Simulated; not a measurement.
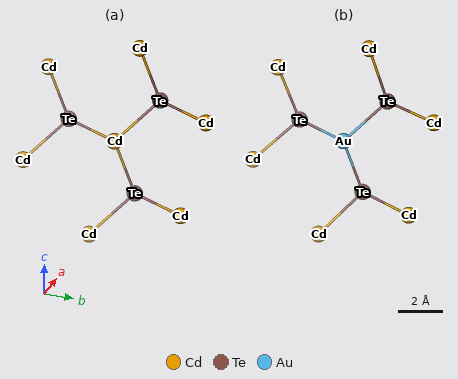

Left: perfect CdTe. Right: the same region with one point defect, after relaxing the atoms in a supercell of 32 sites. The picture is a ball-and-stick view of the atoms within 5.4 Å of one point, in a slice 4.2 Å thick across the line of sight, seen from a free direction.

Theory: DFT r2SCAN, scalar-relativistic, plane waves, PAW. Settings: plane-wave cutoff 500 eV; k-point mesh 2 × 2 × 2; occupations gaussian; smearing width 0.01 eV; mesh shifted by (0.5, 0.5, 0.5); collinear spin. The cell is small and the k-mesh coarse, so the numbers are rough. The axes drawn are those of the host's conventional cell.

Question: What kind of defect was made?

Answer: A cadmium atom is replaced by gold.

The charge state of the cell is 0.

Question: What does the relaxation do around it?

Answer: In the host the Cd atom has 4 Te at 2.84 Å; the Au atom ends with 4 Te at 2.74 to 2.75 Å. Of the host's atoms, a tellurium atom moves furthest from its site, by 0.09 Å.

Wall-clock times with 32 atoms in the input, where recorded: r2SCAN single point, 28 s; r2SCAN relaxation, 12 min. They ran on 8 threads of Intel Xeon Platinum 8259CL (Skylake/Cascade Lake). The times give a sense of scale, and aren't a controlled comparison. The machines were shared, so the times are rough. The program was a development build.
